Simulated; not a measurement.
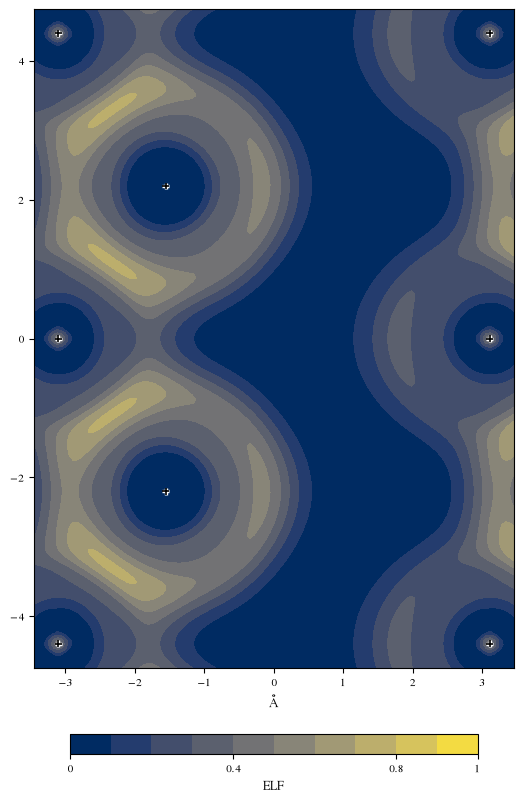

The electron localisation function on a plane through atoms (crosses mark nuclei in the plane).

The calculation used DFT PBE, scalar-relativistic, plane waves, PAW.

Candidates:
A. BiTe, a = 4.48 Å, b = 4.48 Å, c = 25.07 Å, α = 90.00°, β = 90.00°, γ = 120.00°. Space group P-3m1.
B. SiNi3, a = 3.45 Å, b = 3.45 Å, c = 3.45 Å, α = 90.00°, β = 90.00°, γ = 90.00°. Space group Pm-3m; changed on purpose from its base cell (equal strain along all axes, cell held, atoms relaxed: -1.5 %); computed pressure about 11 GPa in this cell; computed without spin polarisation.
C. GaSb, a = 6.21 Å, b = 6.21 Å, c = 6.21 Å, α = 90.00°, β = 90.00°, γ = 90.00°. Space group F-43m.

**Which system is this?**

Candidate C: GaSb on the (101) plane of the conventional cell, which holds Ga and Sb. Ga–Sb (2.69 Å): the ELF peaks at about 0.70 between the atoms.

Time and hardware: 3 timed runs behind this (inputs of 2 to 12 atoms) needed 9.5 s to 3.2 min of wall time each, on 1 to 2 threads of AMD EPYC 9R45 (Zen 5) or Arm Neoverse V2. The hosts were shared with other jobs. The program was a development build.
